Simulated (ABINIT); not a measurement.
**Run report: KMgF$_{3}$, positron calculation (part 2 of 2)**

KMgF$_{3}$ (Pm-3m, 5 atoms in the cell); Kohn-Sham DFT of a periodic cell, PBE, JTH PAW PBE v2.0, no spin polarisation (ABINIT 10.8.3); cutoff 517.02 eV, 5×5×5 k-mesh, fermi-dirac of 0.05 eV. The structure derives from an entry of the Crystallography Open Database.

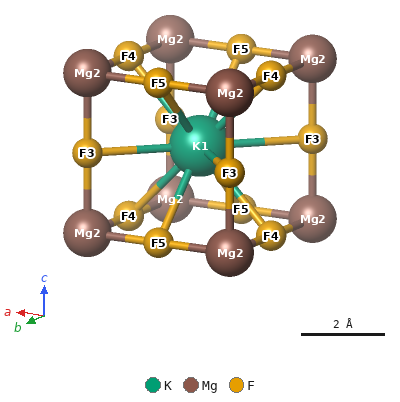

*The structure as given in the input (ball-and-stick view of the cell of the calculation, seen at an oblique angle; atoms are numbered from 1 in the order of the input). An atom can appear more than once, as a periodic image.*

What the program printed, continued:
```
 cartesian forces (eV/Angstrom) at end:
    1     -0.00000000000000    -0.00000000000000    -0.00000000000000
    2     -0.00000000000000    -0.00000000000000    -0.00000000000000
    3     -0.00000000000000    -0.00000000000000    -0.00000000000000
    4     -0.00000000000000    -0.00000000000000    -0.00000000000000
    5     -0.00000000000000    -0.00000000000000    -0.00000000000000
 frms,max,avg= 0.0000000E+00 0.0000000E+00   0.000E+00  0.000E+00  0.000E+00 e/A
 length scales=  1.000000000000  1.000000000000  1.000000000000 bohr
              =  0.529177210544  0.529177210544  0.529177210544 angstroms
 Fermi (or HOMO) energy (hartree) =   0.16699   Average Vxc (hartree)=  -0.35021
 Eigenvalues (hartree) for nkpt=  10  k points:
 kpt#   1, nband= 24, wtk=  0.00800, kpt=  0.0000  0.0000  0.0000 (reduced coord)
  -2.58126   -1.35982   -1.35982   -1.35982   -0.92437   -0.72151   -0.69775   -0.69775
  -0.31771   -0.31771   -0.31771   -0.07041   -0.07041   -0.07041   -0.00509   -0.00509
  -0.00509    0.00607    0.00607    0.00607    0.28662    0.38846    0.38846    0.46725
      occupation numbers for kpt#   1
   2.00000    2.00000    2.00000    2.00000    2.00000    2.00000    2.00000    2.00000
   2.00000    2.00000    2.00000    2.00000    2.00000    2.00000    2.00000    2.00000
   2.00000    2.00000    2.00000    2.00000    0.00000    0.00000    0.00000    0.00000
 prteigrs : prtvol=0 or 1, do not print more k-points.

--- !EnergyTerms
iteration_state     : {dtset: 1, }
comment             : Components of total free energy in Hartree
kinetic             :  4.09352272511388E+01
hartree             :  4.36704124630965E+01
xc                  : -1.55291316272308E+01
Ewald energy        : -1.00018335343622E+02
psp_core            :  3.88744251671122E+00
local_psp           : -1.35350830527353E+02
PAW spherical_terms : -3.20771420657216E+00
internal            : -1.65612929473831E+02
'-kT*entropy'       :  3.13317702996345E-15
total_energy        : -1.65612929473831E+02
total_energy_eV     : -4.50655739124084E+03
...

--- !EnergyTermsDC
iteration_state     : {dtset: 1, }
comment             : '"Double-counting" decomposition of free energy'
band_energy         : -2.18387405449155E+01
Ewald energy        : -1.00018335343622E+02
psp_core            :  3.88744251671122E+00
xc_dc               : -3.90547052376173E+01
PAW spherical_terms : -8.58859132985280E+00
internal            : -1.65612929939296E+02
'-kT*entropy'       :  3.13317702996345E-15
total_energy_dc     : -1.65612929939296E+02
total_energy_dc_eV  : -4.50655740390679E+03
...

--- !EnergyTermsWithPAWCore
iteration_state     : {dtset: 1, }
comment             : 'Components of total free energy, including PAW core contributions'
Total energy        : -1.10248491021474E+03
Total energy DC     : -1.10248491068020E+03
Total energy (eV)   : -3.00001427222189E+04
Total energy DC (eV): -3.00001427348849E+04
...

 Cartesian components of stress tensor (hartree/bohr^3)
  sigma(1 1)= -8.06884045E-05  sigma(3 2)=  0.00000000E+00
  sigma(2 2)= -8.06884045E-05  sigma(3 1)=  0.00000000E+00
  sigma(3 3)= -8.06884045E-05  sigma(2 1)=  0.00000000E+00

-Cartesian components of stress tensor (GPa)         [Pressure=  2.3739E+00 GPa]
- sigma(1 1)= -2.37393482E+00  sigma(3 2)=  0.00000000E+00
- sigma(2 2)= -2.37393482E+00  sigma(3 1)=  0.00000000E+00
- sigma(3 3)= -2.37393482E+00  sigma(2 1)=  0.00000000E+00

================================================================================
== DATASET  2 ==================================================================

--- !DatasetInfo
iteration_state: {dtset: 2, }
dimensions: {natom: 5, nkpt: 1, mband: 1, nsppol: 1, nspinor: 1, nspden: 1, mpw: 872, }
cutoff_energies: {ecut:  19.0, pawecutdg:  38.0, }
electrons: {nelect:   1.00000000E+00, charge:   0.00000000E+00, occopt:   2.00000000E+00, tsmear:   1.00000000E-02, }
meta: {optdriver: 0, ionmov: 0, optcell: 0, iscf: 17, paral_kgb: 0, }
...

 mkfilename : getden/=0, take file _DEN from output of DATASET   1.

 Exchange-correlation functional for the present dataset will be:
  GGA: Perdew-Burke-Ernzerhof functional - ixc=11
  J.P.Perdew, K.Burke, M.Ernzerhof, PRL 77, 3865 (1996)

 Real(R)+Recip(G) space primitive vectors, cartesian coordinates (Bohr,Bohr^-1):
 R(1)=  7.5322594  0.0000000  0.0000000  G(1)=  0.1327623  0.0000000  0.0000000
 R(2)=  0.0000000  7.5322594  0.0000000  G(2)=  0.0000000  0.1327623  0.0000000
 R(3)=  0.0000000  0.0000000  7.5322594  G(3)=  0.0000000  0.0000000  0.1327623
 Unit cell volume ucvol=  4.2734222E+02 bohr^3
 Angles (23,13,12)=  9.00000000E+01  9.00000000E+01  9.00000000E+01 degrees

 Coarse grid specifications (used for wave-functions):

 getcut: wavevector=  0.0000  0.0000  0.0000  ngfft=  30  30  30
         ecut(hartree)=     19.000   => boxcut(ratio)=   2.02980

 Fine grid specifications (used for densities):

 getcut: wavevector=  0.0000  0.0000  0.0000  ngfft=  45  45  45
         ecut(hartree)=     38.000   => boxcut(ratio)=   2.10509

--- Pseudopotential description ------------------------------------------------
- pspini: atom type   1  psp file is ./K.GGA_PBE-JTH.xml
 Pseudopotential format is: paw10
 basis_size (lnmax)=  5 (lmn_size= 13), orbitals=   0   0   1   1   2
 Spheres core radius: rc_sph= 2.10865939
 Shapefunction is SIN type: shapef(r)=[sin(pi*r/rshp)/(pi*r/rshp)]**2
 Radius for shape functions =  2.00653367
 Compensation charge density is not taken into account in XC energy/potential

- pspini: atom type   2  psp file is ./Mg.GGA_PBE-JTH.xml
 Pseudopotential format is: paw10
 basis_size (lnmax)=  4 (lmn_size=  8), orbitals=   0   0   1   1
 Spheres core radius: rc_sph= 1.90157919
 Shapefunction is SIN type: shapef(r)=[sin(pi*r/rshp)/(pi*r/rshp)]**2
 Radius for shape functions =  1.70710089
 Compensation charge density is not taken into account in XC energy/potential

- pspini: atom type   3  psp file is ./F.GGA_PBE-JTH.xml
 Pseudopotential format is: paw10
 basis_size (lnmax)=  4 (lmn_size=  8), orbitals=   0   0   1   1
 Spheres core radius: rc_sph= 1.40288605
 Shapefunction is SIN type: shapef(r)=[sin(pi*r/rshp)/(pi*r/rshp)]**2
 Radius for shape functions =  1.20455331
 Compensation charge density is not taken into account in XC energy/potential

--------------------------------------------------------------------------------

================================================================================

--- !BeginCycle
iteration_state: {dtset: 2, }
solver: {iscf: 17, nstep: 80, nline: 10, wfoptalg: 10, }
tolerances: {toldfe: 1.00E-07, }
...

     iter   Etot(hartree)      deltaE(h)  residm     nres2
 ETOT  1  -165.98176793302    -1.660E+02 2.313E+00 1.401E-01
 ETOT  2  -166.03357011287    -5.180E-02 1.480E-03 2.159E-02
 ETOT  3  -166.03363723618    -6.712E-05 1.009E-06 3.279E-03
 ETOT  4  -166.03363730265    -6.647E-08 4.689E-12 3.397E-04
 ETOT  5  -166.03363724405     5.860E-08 5.508E-18 2.624E-05

 At SCF step    5, etot is converged :
  for the second time, diff in etot=  5.860E-08 < toldfe=  1.000E-07

--- !ResultsGS
iteration_state: {dtset: 2, }
comment   : Summary of ground state results
lattice_vectors:
- [  7.5322594,   0.0000000,   0.0000000, ]
- [  0.0000000,   7.5322594,   0.0000000, ]
- [  0.0000000,   0.0000000,   7.5322594, ]
lattice_lengths: [   7.53226,    7.53226,    7.53226, ]
lattice_angles: [ 90.000,  90.000,  90.000, ] # degrees, (23, 13, 12)
lattice_volume:   4.2734222E+02
convergence: {deltae:  5.860E-08, res2:  2.624E-05, residm:  5.508E-18, diffor:  0.000E+00, }
etotal    :  -1.66033637E+02
entropy   :   0.00000000E+00
fermie    :  -4.20707305E-01
cartesian_stress_tensor: null
pressure_GPa: null
xred      :
- [  5.0000E-01,   5.0000E-01,   5.0000E-01,  K]
- [  0.0000E+00,   0.0000E+00,   0.0000E+00, Mg]
- [  0.0000E+00,   0.0000E+00,   5.0000E-01,  F]
- [  0.0000E+00,   5.0000E-01,   0.0000E+00,  F]
- [  5.0000E-01,   0.0000E+00,   0.0000E+00,  F]
cartesian_forces: null
force_length_stats: {min: null, max: null, mean: null, }
...

 Integrated electronic density in atomic spheres:
 ------------------------------------------------
 Atom  Sphere_radius  Integrated_density
    1        2.10866          0.04394202
    2        1.90158          0.02251225
    3        1.40289          0.01282678
    4        1.40289          0.01282678
    5        1.40289          0.01282678

--------------------------------------------------------------------------------
 Results for electron-positron annihilation:

 # Zero-positron density limit of Arponen and Pajanne fitted by Sterne & Kaiser
   Ref.: P.A. Sterne and J.H. Kaiser, Phys. Rev. B 43, 13892 (1991)
 # Enhancement factor of Sterne & Kaiser
   Ref.: P.A. Sterne and J.H. Kaiser, Phys. Rev. B 43, 13892 (1991)

 Positron lifetime                         (ps)   =  1.60524780E+02
 Positron lifetime with IPM for core elec. (ps)   =  1.60739177E+02
 Annihilation rate                         (ns-1) =  6.22956780E+00
 Annihilation rate with IPM for core elec. (ns-1) =  6.22125868E+00

 Annihilation rate core/valence decomposition:
   Core    contribution to ann.rate          (ns-1) =  8.28322953E-02
   Valence contribution to ann.rate          (ns-1) =  6.14673550E+00
   Core    contribution to ann.rate with IPM (ns-1) =  7.30777032E-02
   Valence contribution to ann.rate with IPM (ns-1) =  6.14818097E+00

 Annihilation rate PAW decomposition:
   Plane-wave contribution to ann.rate          (ns-1) =  6.84537836E+00
   Plane-wave valence contribution to ann.rate  (ns-1) =  6.84527467E+00
   On-site core contribution to ann.rate        (ns-1) =  8.27286052E-02
   On-site valence contribution to ann.rate     (ns-1) = -6.98539165E-01
   Plane-wave contribution to ann.rate with IPM (ns-1) =  6.84534692E+00
   Plane-wave core contrb. to ann.rate with IPM (ns-1) =  5.17308250E-05

      (*) IPM=Independent particle Model

================================================================================

 ----iterations are completed or convergence reached----

 Mean square residual over all n,k,spin=   55.084E-19; max=  55.084E-19
 reduced coordinates (array xred) for    5 atoms
       0.500000000000      0.500000000000      0.500000000000
       0.000000000000      0.000000000000      0.000000000000
       0.000000000000      0.000000000000      0.500000000000
       0.000000000000      0.500000000000      0.000000000000
       0.500000000000      0.000000000000      0.000000000000
 rms dE/dt=  0.0000E+00; max dE/dt=  0.0000E+00; dE/dt below (all hartree)
    1       0.000000000000      0.000000000000      0.000000000000
    2       0.000000000000      0.000000000000      0.000000000000
    3       0.000000000000      0.000000000000      0.000000000000
    4       0.000000000000      0.000000000000      0.000000000000
    5       0.000000000000      0.000000000000      0.000000000000

 cartesian coordinates (angstrom) at end:
    1      1.99294999863583     1.99294999863583     1.99294999863583
    2      0.00000000000000     0.00000000000000     0.00000000000000
    3      0.00000000000000     0.00000000000000     1.99294999863583
    4      0.00000000000000     1.99294999863583     0.00000000000000
    5      1.99294999863583     0.00000000000000     0.00000000000000
 length scales=  1.000000000000  1.000000000000  1.000000000000 bohr
              =  0.529177210544  0.529177210544  0.529177210544 angstroms
 Fermi (or HOMO) energy (hartree) =  -0.42071   Average Vxc (hartree)=  -0.32861
 Eigenvalues (hartree) for nkpt=   1  k points:
 kpt#   1, nband=  1, wtk=  1.00000, kpt=  0.0000  0.0000  0.0000 (reduced coord)
  -0.42071

--- !EnergyTerms
iteration_state     : {dtset: 2, }
comment             : Components of total free energy in Hartree
kinetic             :  1.48909059162434E-01
local_psp           : -5.34023286732844E-01
PAW spherical_terms : -1.26361838077019E-01
positronic          : -5.11476065647420E-01
electronic          : -1.65612929939296E+02
electron_positron_interaction:  9.09966680573197E-02
total_energy        : -1.66033409336887E+02
total_energy_eV     : -4.51799923120309E+03
...

--- !EnergyTermsDC
iteration_state     : {dtset: 2, }
comment             : '"Double-counting" decomposition of free energy'
band_energy         : -4.20707304752585E-01
PAW spherical_terms :  0.00000000000000E+00
electron_positron_dc: -9.09966680573249E-02
positronic          : -5.11703972809888E-01
electronic          : -1.65612929939296E+02
electron_positron_interaction:  9.09966680573197E-02
total_energy_dc     : -1.66033637244049E+02
total_energy_dc_eV  : -4.51800543287291E+03
...

== END DATASET(S) ==============================================================
================================================================================

 -outvars: echo values of variables after computation  --------
            acell      1.0000000000E+00  1.0000000000E+00  1.0000000000E+00 Bohr
           etotal1    -1.6561292994E+02
           etotal2    -1.6603363724E+02
            fcart1    -0.0000000000E+00 -0.0000000000E+00 -0.0000000000E+00
                      -0.0000000000E+00 -0.0000000000E+00 -0.0000000000E+00
                      -0.0000000000E+00 -0.0000000000E+00 -0.0000000000E+00
                      -0.0000000000E+00 -0.0000000000E+00 -0.0000000000E+00
                      -0.0000000000E+00 -0.0000000000E+00 -0.0000000000E+00
            fcart2     9.9999999999E+99  9.9999999999E+99  9.9999999999E+99
                       9.9999999999E+99  9.9999999999E+99  9.9999999999E+99
                       9.9999999999E+99  9.9999999999E+99  9.9999999999E+99
                       9.9999999999E+99  9.9999999999E+99  9.9999999999E+99
                       9.9999999999E+99  9.9999999999E+99  9.9999999999E+99
            rprim      7.5322593601E+00  0.0000000000E+00  0.0000000000E+00
                       0.0000000000E+00  7.5322593601E+00  0.0000000000E+00
                       0.0000000000E+00  0.0000000000E+00  7.5322593601E+00
           strten1    -8.0688404505E-05 -8.0688404505E-05 -8.0688404505E-05
                       0.0000000000E+00  0.0000000000E+00  0.0000000000E+00
           strten2     9.9999999999E+99  9.9999999999E+99  9.9999999999E+99
                       9.9999999999E+99  9.9999999999E+99  9.9999999999E+99
           xangst      1.9929499986E+00  1.9929499986E+00  1.9929499986E+00
                       0.0000000000E+00  0.0000000000E+00  0.0000000000E+00
                       0.0000000000E+00  0.0000000000E+00  1.9929499986E+00
                       0.0000000000E+00  1.9929499986E+00  0.0000000000E+00
                       1.9929499986E+00  0.0000000000E+00  0.0000000000E+00
             xred      5.0000000000E-01  5.0000000000E-01  5.0000000000E-01
                       0.0000000000E+00  0.0000000000E+00  0.0000000000E+00
                       0.0000000000E+00  0.0000000000E+00  5.0000000000E-01
                       0.0000000000E+00  5.0000000000E-01  0.0000000000E+00
                       5.0000000000E-01  0.0000000000E+00  0.0000000000E+00
 Calculation completed.
```

This output came from the following input.

Input:
```
ndtset 2

pp_dirpath "./"
pseudos "K.GGA_PBE-JTH.xml, Mg.GGA_PBE-JTH.xml, F.GGA_PBE-JTH.xml"

acell 3*1.0
rprim
     7.5322593601     0.0000000000     0.0000000000
     0.0000000000     7.5322593601     0.0000000000
     0.0000000000     0.0000000000     7.5322593601
ntypat 3
znucl 19 12 9
natom 5
typat 1 2 3 3 3
xred
            1/2            1/2            1/2
            0.0            0.0            0.0
            0.0            0.0            1/2
            0.0            1/2            0.0
            1/2            0.0            0.0

ecut 19.0
pawecutdg 38.0

ixc 11

nstep 80

iomode 3
prteig 0
prtebands 0
prtwf 0

kptopt1 1
ngkpt1 5 5 5
nshiftk1 1
shiftk1 0.0 0.0 0.0
nband1 24
occopt1 3
tsmear1 0.05 eV
tolvrs1 1.0e-10
prtden1 1

positron2 1
ixcpositron2 11
getden2 1
kptopt2 0
nkpt2 1
kpt2 0.0 0.0 0.0
nband2 1
occopt2 2
occ2 1.0
posocc2 1.0
toldfe2 1.0e-7
nline2 10
nnsclo2 2
optforces2 0
optstress2 0
prtden2 0
```

Command:
```bash
abinit run.abi > log 2>&1
```

Key numbers:

```json
{"quantity": "outcome", "value": "converged"}
{"quantity": "space group (tolerance 0.01 Å)", "value": "Pm-3m (221)"}
{"quantity": "electrons treated", "value": "40"}
{"quantity": "free energy", "value": "−4506.5574 eV"}
{"quantity": "positron lifetime (one of the program's estimates)", "value": "160.5 ps"}
{"quantity": "gap on the k-point mesh", "value": "7.37 eV"}
{"quantity": "pressure", "value": "2.37 GPa"}
{"quantity": "largest force (length of the vector)", "value": "under 0.001 eV/Å"}
{"quantity": "hardware", "value": "1 thread of Arm Neoverse V1, 112 GiB of memory available, shared host"}
```

Notes:

Points of doubt noted for this run: cutoff too low for stress; PAW basis incomplete for positron.
